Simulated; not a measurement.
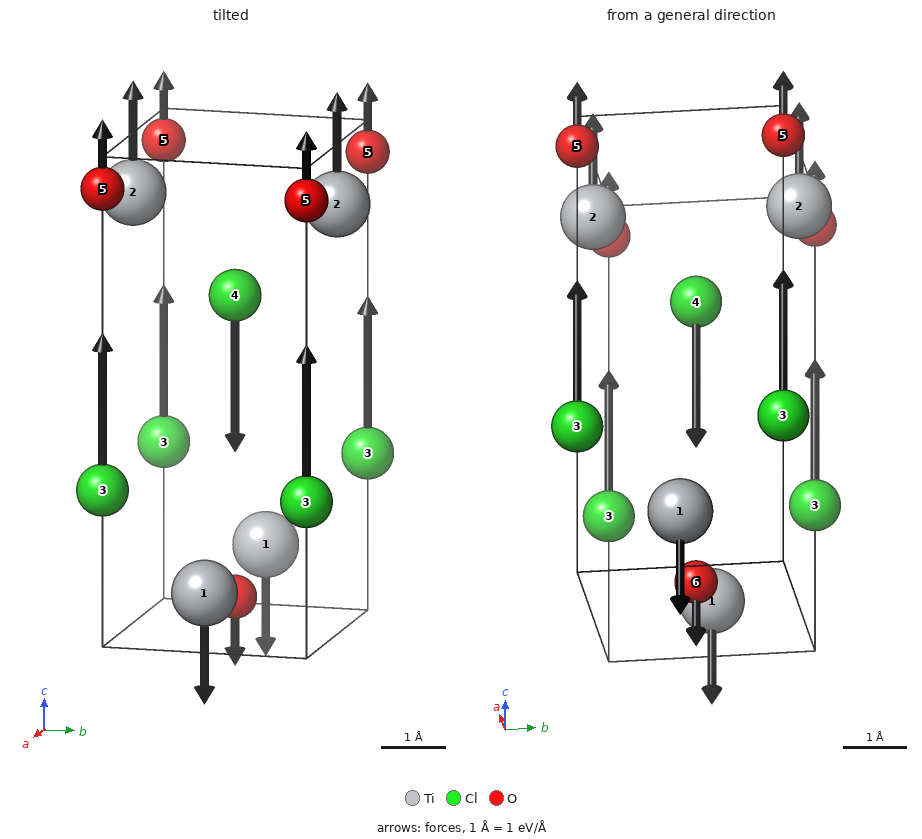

We look at a spheres-only model of the crystal slightly off an axis and from a general direction. The simulation cell is outlined; an atom on or near a face, edge or corner is repeated at each equivalent position. The arrows are the computed forces on the atoms.

System: TiClO. Electronic-structure method: unnamed code, DFT, PAW plane waves, r2SCAN+U. Parameters: an energy cutoff of 500 eV, k-point mesh 6×6×3, Methfessel-Paxton smearing of 0.051 eV, U_eff = 4.81 eV on Ti d, U_eff = 6.95 eV on O p, collinear spins.

Q: Would an optimiser stop at this geometry?

A: No. The atoms still feel forces of up to about 2.2 eV/Å, far above a usual threshold of 0.01 to 0.03 eV/Å.

Q: Where is the maximum force, and how large is it?

A: Cl3 and Cl4, about 2.2 eV/Å.

Q: How big are the forces on each element on average?

A: Mean magnitudes: about Ti 1.3 eV/Å, Cl 2.2 eV/Å, O 0.8 eV/Å.

About the cell: it is a structure as deposited in the Crystallography Open Database, scaled to 97.2 % of the listed volume, and it is unrelaxed. The program was used for an electronic-structure calculation on it.

The run behind this (6 atoms in its input) took 1.7 min (wall time) on one thread (processor not recorded). The command was `dft run input.yaml --threads 1 --pin off --max-ram 2560MiB --backend cpu --events-out ev --progress --plain --runs-dir out`. The program was a development build.
